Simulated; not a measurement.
**Ru$_{8}$Cl: geometry relaxation (part 1 of 3)**

Ru$_{8}$Cl (slab, 18 atoms in the cell), computed with DFT PBE, scalar-relativistic, plane waves, PAW, no spin polarisation.

The structure derives from an entry of the Crystallography Open Database. The input holds or restrains some coordinates. It belongs to a series of runs on one base structure; here: 1 Cl2 a cell, upright, over a bridge Ru-Ru site.

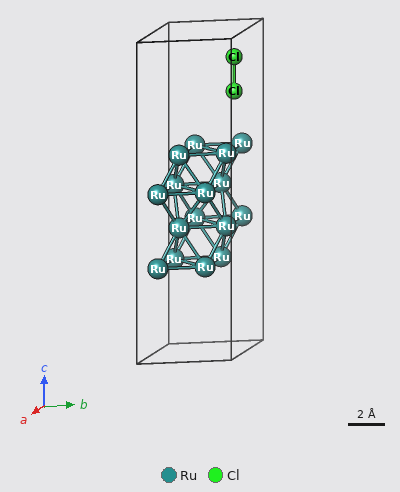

Figure 1. The input geometry (ball-and-stick view of the cell of the calculation, with the vacuum cut short, seen slightly off an axis). An atom can appear more than once, as a periodic image. Near neighbours in the periodic cell (some may lie outside the picture): Ru has 9 Ru at 2.59 to 2.72 Å; Ru has 12 Ru at 2.59 to 2.72 Å; Cl has 1 Cl at 2.00 Å.

## Results in brief

- outcome: converged under the restraints of the input
- electrons treated: 270
- free energy: −96213.2919 eV
- work function, top face: 5.82 eV
- work function, bottom face: 5.02 eV
- Fermi energy: 4.481 eV
- gap on the k-point mesh: none (metallic)
- final volume: 677.72 Å³
- work function (upper face): 5.82 eV
- largest force (length of the vector) at the end, held atoms and coordinates included: 0.735 eV/Å
- hardware: 4 threads of Intel Xeon @ 2.90GHz (Ice Lake), 32 GiB of memory available, shared host
- wall time: 6.9 min (CPU time 27 min)
- peak memory: 2.5 GiB

## Remarks

The program warns: the exchange-correlation potential is rough where the density is thin.

## Input
```yaml
crystal:
  lattice:
    - [5.4400501816, 0.0, 0.0]
    - [-2.7200250908, 4.7112216551, 0.0]
    - [0.0, 0.0, 26.4432542449]
  atoms:
    - { symbol: Ru, position: [0.3333333333, 0.1666666667, 0.3025346247] }
    - { symbol: Ru, position: [0.3333333333, 0.6666666667, 0.3025346247] }
    - { symbol: Ru, position: [0.8333333333, 0.1666666667, 0.3025346247] }
    - { symbol: Ru, position: [0.8333333333, 0.6666666667, 0.3025346247] }
    - { symbol: Ru, position: [0.1666666667, 0.3333333333, 0.3837797214] }
    - { symbol: Ru, position: [0.1666666667, 0.8333333333, 0.3837797214] }
    - { symbol: Ru, position: [0.6666666667, 0.3333333333, 0.3837797214] }
    - { symbol: Ru, position: [0.6666666667, 0.8333333333, 0.3837797214] }
    - { symbol: Ru, position: [0.3333333333, 0.1666666667, 0.4654171531] }
    - { symbol: Ru, position: [0.3333333333, 0.6666666667, 0.4654171531] }
    - { symbol: Ru, position: [0.8333333333, 0.1666666667, 0.4654171531] }
    - { symbol: Ru, position: [0.8333333333, 0.6666666667, 0.4654171531] }
    - { symbol: Ru, position: [0.1666666667, 0.3333333333, 0.5434666563] }
    - { symbol: Ru, position: [0.1666666667, 0.8333333333, 0.5434666563] }
    - { symbol: Ru, position: [0.6666666667, 0.3333333333, 0.5434666563] }
    - { symbol: Ru, position: [0.6666666667, 0.8333333333, 0.5434666563] }
    - { symbol: Cl, position: [0.4166666667, 0.8333333333, 0.6690185256] }
    - { symbol: Cl, position: [0.4166666667, 0.8333333333, 0.7445803298] }
basis:
  ecutwfc: 420
kpoints:
  mp_grid: { grid: [4, 4, 1] }
hamiltonian:
  xc: pbe
scf:
  occupations: { method: gaussian, width: 0.1 }
output:
  forces: true
  eigenvalues: true
  write_density: true
  write_potential: true
  elf: true
  volumetric_format: npy
relax:
  adjacent_minimum: "off"
  f_tol: 0.04
  max_steps: 100
  constraints: [{ sites: [0, 1, 2, 3, 4, 5, 6, 7] }]
efield:
  axis: 3
  dipole_correction: true
  ramp_width: 0.04
```

Run as:
```bash
dft run input.yaml --threads 4 --pin off --max-ram 10240MiB --backend cpu --events-out ev --progress --plain --runs-dir out
```

## Log
```
Engine: dft, x86_64-unknown-linux-gnu
Pseudopotentials: kind: paw
Pseudopotential: Ru, paw, valence charge 16, recommended cutoff 420 eV (normal), Ru.paw
Pseudopotential: Cl, paw, valence charge 7, recommended cutoff 420 eV (normal), Cl.paw
Functional definition: PBE
  parameter kappa = 0.804
  parameter beta = 0.06672455060314922
  exchange = pbe_x(kappa = kappa, mu = beta*pi^2/3)
  correlation = pbe_c(beta = beta)
Crystal: 18 atoms, lattice volume = 677.722 Å³
Basis set: ecut = 420 eV, 13175 PW (Γ), exchange–correlation on 80×80×360 points (8 copies of the dense FFT grid, shifted against one another)
Bands: 162, of which v1, the nominal top of the filled ones, is band 135 counted from 1 (134 counted from 0)
Symmetry: 2 space group operations
Space group: Cm (ITA 8), of the structure as read, at distance tolerance 8.8e-5 Å
k-points: 7 of 16 (time reversal used)
Non-local potential: Ru, projectors of the file, l = 0: 3, l = 1: 2, l = 2: 2, l = 3: 1
Non-local potential: Cl, projectors of the file, l = 0: 2, l = 1: 2, l = 2: 2
PAW form: soft (Blöchl's): semilocal exchange-correlation on the pseudo side does not see the compensation charge
PAW one-centre angular grid: Ru, 590 points (default); XC on 64 Gauss nodes
PAW one-centre angular grid: Cl, 110 points (default); XC on 64 Gauss nodes
Initial density: superposition of atomic densities (neutral atoms: chi_scale 0, normalization atom), corrected by the library's trained network
Initial wavefunctions: pseudopotential atomic-orbital guess
Functional: x = pbe(κ = 0.804, μ = 0.2195149727645171), c = pbe(β = 0.06672455060314922)
SCF iter   1: F=—  HF=-96209.675855 eV  |F-HF|=—  |Δ(HF+E_count)|=         —  Δρ=1.06e-2  dr2=3.59e0  ethr=1.77e-3  p=-0.062 e·Å  D=-1.66e-2 V/Å  ΔV_dip=0.44 eV  dr2_dipole=8.12e-2  V_vac-E_F(+/−)=5.17/4.73 eV  ⟨swp⟩=7.4  Hψ=4814  notcnv=0
efield: sawtooth ramp at fractional position 0.0036 (placed from the atoms, in the widest stretch of the axis that holds none; the zero of the levels goes with the place), width 0.0400; the density the first Hamiltonian is built on has a dipole p = -0.062 e·Å; the dipole correction subtracts the counter field D = -1.66e-2 V/Å, which shifts the + side's vacuum level by +0.44 eV against the − side's; the planar-averaged density in the ramp window peaks in size at 2.0e-5 e/Å³
preconditioner: auto → LDOS  [metal: Δε(μ)=0.002 eV  Ē_g=4.712 eV  σ=0.100 eV  W_gap=0.01  n_scr=138 (ndim 8)  ℏωp=17.0 eV  f_vac=0.552  D(μ)=26.20/eV (n_scr^D=202)  β→1.0]
SCF iter   2: F=—  HF=-96209.603452 eV  |F-HF|=—  |Δ(HF+E_count)|=   7.24e-2  Δρ=5.66e-3  dr2=2.14e-1  ethr=1.33e-3  p=-0.079 e·Å  D=-2.10e-2 V/Å  ΔV_dip=0.56 eV  dr2_dipole=3.29e-3  V_vac-E_F(+/−)=5.43/4.87 eV  ⟨swp⟩=1.4  Hψ=1322  notcnv=0  defer=26
SCF iter   3: F=—  HF=-96209.578205 eV  |F-HF|=—  |Δ(HF+E_count)|=   2.52e-2  Δρ=2.60e-3  dr2=8.56e-2  ethr=7.92e-5  p=-0.077 e·Å  D=-2.05e-2 V/Å  ΔV_dip=0.54 eV  dr2_dipole=9.41e-5  V_vac-E_F(+/−)=5.49/4.95 eV  ⟨swp⟩=2.9  Hψ=1532  notcnv=0  defer=53
SCF iter   4: F=—  HF=-96209.571706 eV  |F-HF|=—  |Δ(HF+E_count)|=   6.50e-3  Δρ=1.01e-3  dr2=1.73e-2  ethr=3.17e-5  p=-0.082 e·Å  D=-2.18e-2 V/Å  ΔV_dip=0.58 eV  dr2_dipole=4.70e-4  V_vac-E_F(+/−)=5.54/4.96 eV  ⟨swp⟩=2.0  Hψ=1091  notcnv=0  defer=53
SCF iter   5: F=—  HF=-96209.571445 eV  |F-HF|=—  |Δ(HF+E_count)|=   2.61e-4  Δρ=1.36e-4  dr2=8.00e-4  ethr=6.41e-6  p=-0.087 e·Å  D=-2.31e-2 V/Å  ΔV_dip=0.61 eV  dr2_dipole=2.41e-4  V_vac-E_F(+/−)=5.59/4.98 eV  ⟨swp⟩=1.1  Hψ=1135  notcnv=0  defer=20
SCF iter   6: F=—  HF=-96209.571459 eV  |F-HF|=—  |Δ(HF+E_count)|=   1.44e-5  Δρ=9.96e-5  dr2=1.02e-4  ethr=2.96e-7  p=-0.089 e·Å  D=-2.38e-2 V/Å  ΔV_dip=0.63 eV  dr2_dipole=3.20e-5  V_vac-E_F(+/−)=5.61/4.98 eV  ⟨swp⟩=2.0  Hψ=1812  notcnv=0  defer=13
SCF iter   7: F=-96209.571443 eV  HF=-96209.571453 eV  |F-HF|=9.40e-6  |Δ(HF+E_count)|=   6.77e-6  Δρ=2.63e-5  dr2=1.21e-5  ethr=1.48e-8  p=-0.090 e·Å  D=-2.40e-2 V/Å  ΔV_dip=0.63 eV  dr2_dipole=5.21e-8  V_vac-E_F(+/−)=5.62/4.98 eV  ⟨swp⟩=19.3  Hψ=12294  notcnv=0
SCF 1 converged in 7 iterations: F = -96209.571443 eV  dr2 = 1.21e-5
  greatest PAW one-centre occupation: 0.998 electrons in one spin orbital (limit 2), on the Ru atom at site 12 (counted from 0), in its partial waves of l = 0
relax step   1: F+E_penalty+E_count = -96209.57144315 eV  Δ(F+E_penalty+E_count) = +0.000e0 eV  max|allowed force component| = 1.203e0 eV/Å  Δτ_max = 0.0000 Å  (7 SCF iters, dr2 threshold 4.00e-5 eV, accepted)
Initial density: handed on by an earlier stage of this run
Initial wavefunctions: those handed on with the density
iter 1 solved again at ethr=1.50e-4 eV; its pass at ethr=3.10e-3 eV (dr2=4.05e-1 eV) is discarded
SCF iter   1: F=—  HF=-96209.761077 eV  |F-HF|=—  |Δ(HF+E_count)|=         —  Δρ=9.38e-3  dr2=4.72e-1  ethr=1.50e-4  p=-0.090 e·Å  D=-2.40e-2 V/Å  ΔV_dip=0.63 eV  dr2_dipole=1.11e-1  V_vac-E_F(+/−)=5.62/4.99 eV  ⟨swp⟩=2.0  Hψ=3974  notcnv=0  defer=59
efield: sawtooth ramp at fractional position 0.0036 (handed on by an earlier solve), width 0.0400; the density the first Hamiltonian is built on has a dipole p = -0.090 e·Å; the dipole correction subtracts the counter field D = -2.40e-2 V/Å, which shifts the + side's vacuum level by +0.63 eV against the − side's; the planar-averaged density in the ramp window peaks in size at 2.4e-6 e/Å³
eigensolver tolerance schedule calibrated: the retry pair's looser diagonalisation under-reported the residual by θ = 0.14 (0.11/decade); ethr = c·dr2/N_el runs at the constant in force after the calibration composes with the one it found (an armed cap, an earlier calibration), c = 8.6e-2
preconditioner: auto → LDOS  [metal: Δε(μ)=0.023 eV  Ē_g=4.670 eV  σ=0.100 eV  W_gap=0.13  n_scr=138 (ndim 8)  ℏωp=17.0 eV  f_vac=0.552  D(μ)=29.75/eV (n_scr^D=268)  β→1.0]
SCF iter   2: F=—  HF=-96209.729690 eV  |F-HF|=—  |Δ(HF+E_count)|=   3.14e-2  Δρ=4.29e-3  dr2=1.50e-1  ethr=1.50e-4  p=-0.093 e·Å  D=-2.48e-2 V/Å  ΔV_dip=0.66 eV  dr2_dipole=1.04e-2  V_vac-E_F(+/−)=5.65/4.99 eV  ⟨swp⟩=3.0  Hψ=2048  notcnv=0  defer=59
SCF iter   3: F=—  HF=-96209.686064 eV  |F-HF|=—  |Δ(HF+E_count)|=   4.36e-2  Δρ=1.07e-3  dr2=1.11e-2  ethr=4.81e-5  p=-0.126 e·Å  D=-3.38e-2 V/Å  ΔV_dip=0.89 eV  dr2_dipole=2.68e-3  V_vac-E_F(+/−)=5.88/4.99 eV  ⟨swp⟩=3.0  Hψ=2233  notcnv=0  defer=60
SCF iter   4: F=—  HF=-96209.685501 eV  |F-HF|=—  |Δ(HF+E_count)|=   5.63e-4  Δρ=2.54e-4  dr2=1.02e-3  ethr=3.55e-6  p=-0.129 e·Å  D=-3.46e-2 V/Å  ΔV_dip=0.91 eV  dr2_dipole=3.78e-4  V_vac-E_F(+/−)=5.90/4.99 eV  ⟨swp⟩=3.0  Hψ=1640  notcnv=0  defer=60
SCF iter   5: F=—  HF=-96209.685377 eV  |F-HF|=—  |Δ(HF+E_count)|=   1.24e-4  Δρ=9.44e-5  dr2=1.69e-4  ethr=3.28e-7  p=-0.131 e·Å  D=-3.50e-2 V/Å  ΔV_dip=0.93 eV  dr2_dipole=6.14e-5  V_vac-E_F(+/−)=5.91/4.99 eV  ⟨swp⟩=2.9  Hψ=1900  notcnv=0  defer=60
SCF iter   6: F=-96209.685363 eV  HF=-96209.685373 eV  |F-HF|=1.03e-5  |Δ(HF+E_count)|=   4.53e-6  Δρ=2.98e-5  dr2=1.05e-5  ethr=2.89e-8  p=-0.132 e·Å  D=-3.53e-2 V/Å  ΔV_dip=0.93 eV  dr2_dipole=4.10e-6  V_vac-E_F(+/−)=5.92/4.98 eV  ⟨swp⟩=19.9  Hψ=12485  notcnv=0
SCF 2 converged in 6 iterations: F = -96209.685363 eV  dr2 = 1.05e-5
relax step   2: F+E_penalty+E_count = -96209.68536270 eV  Δ(F+E_penalty+E_count) = -1.139e-1 eV  max|allowed force component| = 9.367e-1 eV/Å  Δτ_max = 0.1947 Å  (6 SCF iters, dr2 threshold 9.04e-5 eV, accepted)
[... from here on the SCF iterations and repeated set-up lines of each step are left out, up to the last step ...]
SCF 3 converged in 6 iterations: F = -96209.814905 eV  dr2 = 7.92e-6
relax step   3: F+E_penalty+E_count = -96209.81490498 eV  Δ(F+E_penalty+E_count) = -1.295e-1 eV  max|allowed force component| = 1.073e0 eV/Å  Δτ_max = 0.1947 Å  (6 SCF iters, dr2 threshold 5.48e-5 eV, accepted)
SCF 4 converged in 6 iterations: F = -96209.980788 eV  dr2 = 9.50e-6
relax step   4: F+E_penalty+E_count = -96209.98078791 eV  Δ(F+E_penalty+E_count) = -1.659e-1 eV  max|allowed force component| = 1.356e0 eV/Å  Δτ_max = 0.1947 Å  (6 SCF iters, dr2 threshold 1.00e-4 eV, accepted)
SCF 5 converged in 6 iterations: F = -96210.181101 eV  dr2 = 1.06e-5
relax step   5: F+E_penalty+E_count = -96210.18110060 eV  Δ(F+E_penalty+E_count) = -2.003e-1 eV  max|allowed force component| = 1.574e0 eV/Å  Δτ_max = 0.1946 Å  (6 SCF iters, dr2 threshold 1.00e-4 eV, accepted)
SCF 6 converged in 6 iterations: F = -96210.386505 eV  dr2 = 1.25e-5
relax step   6: F+E_penalty+E_count = -96210.38650495 eV  Δ(F+E_penalty+E_count) = -2.054e-1 eV  max|allowed force component| = 1.539e0 eV/Å  Δτ_max = 0.1947 Å  (6 SCF iters, dr2 threshold 1.00e-4 eV, accepted)
SCF 7 converged in 14 iterations: F = -96210.586547 eV  dr2 = 2.75e-6
relax step   7: F+E_penalty+E_count = -96210.58654738 eV  Δ(F+E_penalty+E_count) = -2.000e-1 eV  max|allowed force component| = 3.880e-1 eV/Å  Δτ_max = 0.1920 Å  (14 SCF iters, dr2 threshold 1.00e-4 eV, accepted)
SCF 8 converged in 7 iterations: F = -96210.641453 eV  dr2 = 2.56e-6
relax step   8: F+E_penalty+E_count = -96210.64145320 eV  Δ(F+E_penalty+E_count) = -5.491e-2 eV  max|allowed force component| = 2.526e-1 eV/Å  Δτ_max = 0.2000 Å  (7 SCF iters, dr2 threshold 9.57e-6 eV, accepted)
SCF 9 converged in 7 iterations: F = -96210.705122 eV  dr2 = 8.94e-7
relax step   9: F+E_penalty+E_count = -96210.70512193 eV  Δ(F+E_penalty+E_count) = -6.367e-2 eV  max|allowed force component| = 4.041e-1 eV/Å  Δτ_max = 0.1948 Å  (7 SCF iters, dr2 threshold 4.06e-6 eV, accepted)
SCF 10 converged in 6 iterations: F = -96210.782444 eV  dr2 = 3.66e-6
relax step  10: F+E_penalty+E_count = -96210.78244414 eV  Δ(F+E_penalty+E_count) = -7.732e-2 eV  max|allowed force component| = 3.310e-1 eV/Å  Δτ_max = 0.1949 Å  (6 SCF iters, dr2 threshold 6.92e-5 eV, accepted)
SCF 11 converged in 6 iterations: F = -96210.832747 eV  dr2 = 2.98e-5
relax step  11: F+E_penalty+E_count = -96210.83274673 eV  Δ(F+E_penalty+E_count) = -5.030e-2 eV  max|allowed force component| = 1.078e-1 eV/Å  Δτ_max = 0.2000 Å  (6 SCF iters, dr2 threshold 7.35e-5 eV, accepted)
SCF 12 converged in 8 iterations: F = -96210.849632 eV  dr2 = 2.08e-8
relax step  12: F+E_penalty+E_count = -96210.84963190 eV  Δ(F+E_penalty+E_count) = -1.689e-2 eV  max|allowed force component| = 8.241e-2 eV/Å  Δτ_max = 0.1955 Å  (8 SCF iters, accepted)
SCF 13 converged in 8 iterations: F = -96210.868714 eV  dr2 = 3.94e-8
relax step  13: F+E_penalty+E_count = -96210.86871450 eV  Δ(F+E_penalty+E_count) = -1.908e-2 eV  max|allowed force component| = 8.899e-2 eV/Å  Δτ_max = 0.1963 Å  (8 SCF iters, accepted)
SCF 14 converged in 6 iterations: F = -96210.893413 eV  dr2 = 9.15e-7
relax step  14: F+E_penalty+E_count = -96210.89341308 eV  Δ(F+E_penalty+E_count) = -2.470e-2 eV  max|allowed force component| = 1.191e-1 eV/Å  Δτ_max = 0.1955 Å  (6 SCF iters, dr2 threshold 4.63e-6 eV, accepted)
SCF 15 converged in 5 iterations: F = -96210.926853 eV  dr2 = 9.55e-6
relax step  15: F+E_penalty+E_count = -96210.92685269 eV  Δ(F+E_penalty+E_count) = -3.344e-2 eV  max|allowed force component| = 1.512e-1 eV/Å  Δτ_max = 0.2000 Å  (5 SCF iters, dr2 threshold 1.42e-5 eV, accepted)
SCF 16 converged in 5 iterations: F = -96210.976135 eV  dr2 = 2.61e-6
relax step  16: F+E_penalty+E_count = -96210.97613524 eV  Δ(F+E_penalty+E_count) = -4.928e-2 eV  max|allowed force component| = 2.367e-1 eV/Å  Δτ_max = 0.1954 Å  (5 SCF iters, dr2 threshold 2.29e-5 eV, accepted)
SCF 17 converged in 5 iterations: F = -96211.046433 eV  dr2 = 6.10e-6
relax step  17: F+E_penalty+E_count = -96211.04643320 eV  Δ(F+E_penalty+E_count) = -7.030e-2 eV  max|allowed force component| = 3.377e-1 eV/Å  Δτ_max = 0.1957 Å  (5 SCF iters, dr2 threshold 5.60e-5 eV, accepted)
SCF 18 converged in 5 iterations: F = -96211.149988 eV  dr2 = 6.05e-6
relax step  18: F+E_penalty+E_count = -96211.14998803 eV  Δ(F+E_penalty+E_count) = -1.036e-1 eV  max|allowed force component| = 4.596e-1 eV/Å  Δτ_max = 0.1957 Å  (5 SCF iters, dr2 threshold 1.00e-4 eV, accepted)
SCF 19 converged in 5 iterations: F = -96211.298328 eV  dr2 = 1.61e-5
relax step  19: F+E_penalty+E_count = -96211.29832839 eV  Δ(F+E_penalty+E_count) = -1.483e-1 eV  max|allowed force component| = 5.927e-1 eV/Å  Δτ_max = 0.1956 Å  (5 SCF iters, dr2 threshold 1.00e-4 eV, accepted)
SCF 20 converged in 5 iterations: F = -96211.501889 eV  dr2 = 1.21e-5
relax step  20: F+E_penalty+E_count = -96211.50188928 eV  Δ(F+E_penalty+E_count) = -2.036e-1 eV  max|allowed force component| = 8.238e-1 eV/Å  Δτ_max = 0.1950 Å  (5 SCF iters, dr2 threshold 1.00e-4 eV, accepted)
SCF 21 converged in 5 iterations: F = -96211.768367 eV  dr2 = 1.30e-5
relax step  21: F+E_penalty+E_count = -96211.76836723 eV  Δ(F+E_penalty+E_count) = -2.665e-1 eV  max|allowed force component| = 1.134e0 eV/Å  Δτ_max = 0.1950 Å  (5 SCF iters, dr2 threshold 1.00e-4 eV, accepted)
SCF 22 converged in 5 iterations: F = -96212.098809 eV  dr2 = 2.82e-5
relax step  22: F+E_penalty+E_count = -96212.09880949 eV  Δ(F+E_penalty+E_count) = -3.304e-1 eV  max|allowed force component| = 1.440e0 eV/Å  Δτ_max = 0.1956 Å  (5 SCF iters, dr2 threshold 1.00e-4 eV, accepted)
SCF 23 converged in 5 iterations: F = -96212.482075 eV  dr2 = 5.50e-5
relax step  23: F+E_penalty+E_count = -96212.48207506 eV  Δ(F+E_penalty+E_count) = -3.833e-1 eV  max|allowed force component| = 1.634e0 eV/Å  Δτ_max = 0.1974 Å  (5 SCF iters, dr2 threshold 1.00e-4 eV, accepted)
SCF 24 converged in 6 iterations: F = -96212.871193 eV  dr2 = 3.41e-5
relax step  24: F+E_penalty+E_count = -96212.87119260 eV  Δ(F+E_penalty+E_count) = -3.891e-1 eV  max|allowed force component| = 1.442e0 eV/Å  Δτ_max = 0.1944 Å  (6 SCF iters, dr2 threshold 1.00e-4 eV, accepted)
SCF 25 converged in 6 iterations: F = -96213.118120 eV  dr2 = 3.41e-5
relax step  25: F+E_penalty+E_count = -96213.11811966 eV  Δ(F+E_penalty+E_count) = -2.469e-1 eV  max|allowed force component| = 5.247e-1 eV/Å  Δτ_max = 0.1974 Å  (6 SCF iters, dr2 threshold 1.00e-4 eV, accepted)
SCF 26 converged in 6 iterations: F = -96213.255970 eV  dr2 = 1.79e-5
relax step  26: F+E_penalty+E_count = -96213.25597025 eV  Δ(F+E_penalty+E_count) = -1.379e-1 eV  max|allowed force component| = 2.828e-1 eV/Å  Δτ_max = 0.2000 Å  (6 SCF iters, dr2 threshold 3.65e-5 eV, accepted)
SCF 27 converged in 6 iterations: F = -96213.290866 eV  dr2 = 2.40e-6
relax step  27: F+E_penalty+E_count = -96213.29086612 eV  Δ(F+E_penalty+E_count) = -3.490e-2 eV  max|allowed force component| = 8.046e-2 eV/Å  Δτ_max = 0.1800 Å  (6 SCF iters, dr2 threshold 1.06e-5 eV, accepted)
SCF iter   1: F=—  HF=-96213.291343 eV  |F-HF|=—  |Δ(HF+E_count)|=         —  Δρ=3.95e-4  dr2=2.91e-3  ethr=2.49e-6  p=-0.111 e·Å  D=-2.97e-2 V/Å  ΔV_dip=0.79 eV  dr2_dipole=1.07e-3  V_vac-E_F(+/−)=5.81/5.02 eV  ⟨swp⟩=3.0  Hψ=1952  notcnv=0  defer=7
efield: sawtooth ramp at fractional position 0.0036 (handed on by an earlier solve), width 0.0400; the density the first Hamiltonian is built on has a dipole p = -0.111 e·Å; the dipole correction subtracts the counter field D = -2.97e-2 V/Å, which shifts the + side's vacuum level by +0.79 eV against the − side's; the planar-averaged density in the ramp window peaks in size at 2.2e-6 e/Å³
preconditioner: auto → LDOS  [metal: Δε(μ)=0.037 eV  Ē_g=4.868 eV  σ=0.100 eV  W_gap=0.21  n_scr=138 (ndim 8)  ℏωp=17.0 eV  f_vac=0.572  D(μ)=18.83/eV (n_scr^D=108)  β→1.0]
SCF iter   2: F=—  HF=-96213.291250 eV  |F-HF|=—  |Δ(HF+E_count)|=   9.29e-5  Δρ=2.04e-4  dr2=6.72e-4  ethr=1.08e-6  p=-0.115 e·Å  D=-3.06e-2 V/Å  ΔV_dip=0.81 eV  dr2_dipole=1.33e-4  V_vac-E_F(+/−)=5.83/5.02 eV  ⟨swp⟩=2.0  Hψ=1772  notcnv=0  defer=8
SCF iter   3: F=—  HF=-96213.291207 eV  |F-HF|=—  |Δ(HF+E_count)|=   4.29e-5  Δρ=9.46e-5  dr2=1.43e-4  ethr=2.49e-7  p=-0.113 e·Å  D=-3.02e-2 V/Å  ΔV_dip=0.80 eV  dr2_dipole=5.34e-6  V_vac-E_F(+/−)=5.82/5.02 eV  ⟨swp⟩=3.0  Hψ=1848  notcnv=0  defer=8
SCF iter   4: F=—  HF=-96213.291163 eV  |F-HF|=—  |Δ(HF+E_count)|=   4.43e-5  Δρ=1.96e-5  dr2=2.61e-6  ethr=5.31e-8  p=-0.113 e·Å  D=-3.03e-2 V/Å  ΔV_dip=0.80 eV  dr2_dipole=1.34e-11  V_vac-E_F(+/−)=5.82/5.02 eV  ⟨swp⟩=2.7  Hψ=1948  notcnv=0  defer=8
SCF iter   5: F=—  HF=-96213.291905 eV  |F-HF|=—  |Δ(HF+E_count)|=   7.42e-4  Δρ=8.26e-6  dr2=5.32e-7  ethr=9.67e-10  p=-0.114 e·Å  D=-3.03e-2 V/Å  ΔV_dip=0.80 eV  dr2_dipole=1.62e-9  V_vac-E_F(+/−)=5.82/5.02 eV  ⟨swp⟩=2.6  Hψ=1921  notcnv=0  defer=8
SCF iter   6: F=—  HF=-96213.291906 eV  |F-HF|=—  |Δ(HF+E_count)|=   1.71e-6  Δρ=2.89e-6  dr2=1.35e-7  ethr=1.97e-10  p=-0.114 e·Å  D=-3.03e-2 V/Å  ΔV_dip=0.80 eV  dr2_dipole=1.29e-8  V_vac-E_F(+/−)=5.82/5.02 eV  ⟨swp⟩=2.7  Hψ=1850  notcnv=0  defer=8
SCF iter   7: F=-96213.291907 eV  HF=-96213.291907 eV  |F-HF|=1.97e-7  |Δ(HF+E_count)|=   4.96e-7  Δρ=1.14e-6  dr2=1.24e-8  ethr=3.70e-11  p=-0.114 e·Å  D=-3.03e-2 V/Å  ΔV_dip=0.80 eV  dr2_dipole=5.03e-10  V_vac-E_F(+/−)=5.82/5.02 eV  ⟨swp⟩=16.4  Hψ=9474  notcnv=0
SCF 28 converged in 7 iterations: F = -96213.291907 eV  dr2 = 1.24e-8
relax step  28: F+E_penalty+E_count = -96213.29190708 eV  Δ(F+E_penalty+E_count) = -1.041e-3 eV  max|allowed force component| = 2.842e-2 eV/Å  Δτ_max = 0.0132 Å  (7 SCF iters, accepted)
```

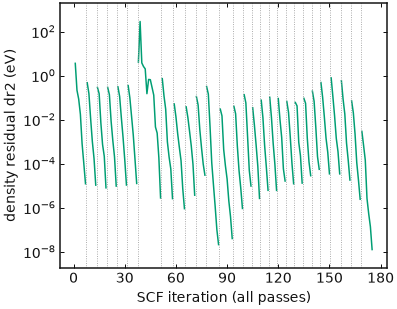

Figure 2. Convergence of the self-consistent field: density residual dr2 against the SCF iteration. The dotted lines part the SCF passes of the relaxation: geometry steps, rejected trials and re-solves on a re-selected basis. The 28 passes take 5 to 14 iterations each, 175 in all.
